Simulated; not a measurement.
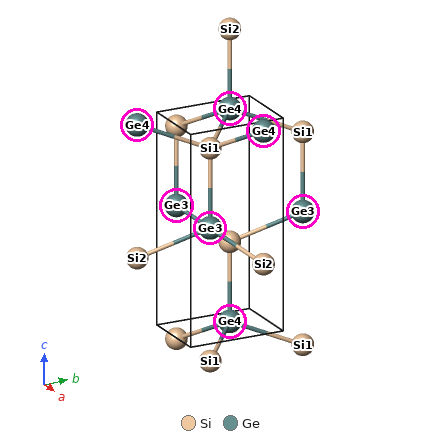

The system is SiGe (P6_3mc, No. 186; 4 atoms in the cell); the picture shows the reference structure. The energy is mapped over a free internal coordinate and the cell. The first coordinate is: shift of Ge3 along [0 0 1] of the conventional cell, Cartesian (0 0 1), its symmetry partners moved as symmetry demands (measured in the relaxed cell); the second: volume per atom at fixed shape. Nothing is relaxed (all other coordinates fixed). The scan uses a 7 × 7 grid. Points are written as (first, second). Energies are in meV/atom, from the lowest grid point. The band gap closes in part of the range. Method: DFT PBEsol, scalar-relativistic, plane waves, PAW. Settings: cutoff 420 eV, k-mesh 12×12×6 in the order of the run's cell vectors, gaussian smearing 0.03 eV, no spin polarisation.

Its coordinates:

```xyz
4
Lattice="3.9005 0.0000 0.0000 -1.9502 3.3779 0.0000 0.0000 0.0000 6.4432" Properties=species:S:1:pos:R:3 pbc="T T T"
Si    1.9502    1.1260    5.6348
Si    0.0000    2.2519    2.4133
Ge    1.9502    1.1260    3.2245
Ge    0.0000    2.2519    0.0029
```

Range: shift of Ge3 along [0 0 1] of the conventional cell, Cartesian (0 0 1), its symmetry partners moved as symmetry demands (measured in the relaxed cell) from −0.15 to 0.15 Å; volume per atom at fixed shape from 19.52 to 22.92 Å³.

What landscape does the calculation give?

The lowest grid point is at (0.00 Å, 21.22 Å³). It is the only kind of minimum in the scanned range. The highest grid point, (0.15 Å, 19.52 Å³), lies 125 meV/atom above the lowest. Round the minimum the two coordinates are nearly uncoupled.

| second ↓, first → | −0.15 | −0.10 | −0.05 | 0.00 | 0.05 | 0.10 | 0.15 |
| --- | --- | --- | --- | --- | --- | --- | --- |
| 22.92 | 80 | 53 | 36 | 30 | 38 | 61 | 102 |
| 22.36 | 67 | 39 | 20 | 14 | 22 | 46 | 88 |
| 21.79 | 59 | 30 | 10 | 4 | 12 | 36 | 79 |
| 21.22 | 58 | 28 | 7 | 0 | 8 | 33 | 78 |
| 20.66 | 65 | 33 | 12 | 4 | 12 | 38 | 84 |
| 20.09 | 80 | 47 | 25 | 17 | 25 | 51 | 99 |
| 19.52 | 107 | 72 | 49 | 40 | 48 | 75 | 125 |

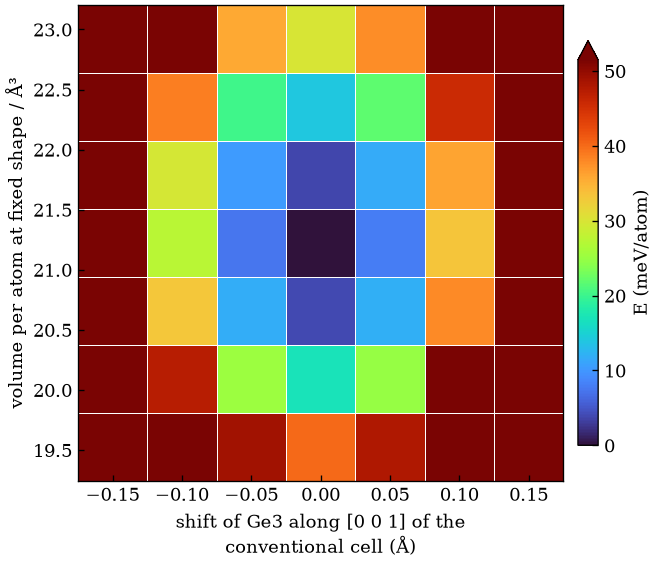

Drawn: one coloured cell a grid point, one colour for all values above the top of the scale.

Each point was launched as `dft run input.yaml --threads 1 --pin off --max-ram 2048MiB --backend cpu --events-out ev --progress --plain --runs-dir out`. The whole map (49 points run) took 12 min on 1 thread of Intel(R) Xeon(R) Platinum 8259CL CPU @ 2.50GHz (Skylake/Cascade Lake), with other jobs on the host.

PAW datasets: the set soft_1.
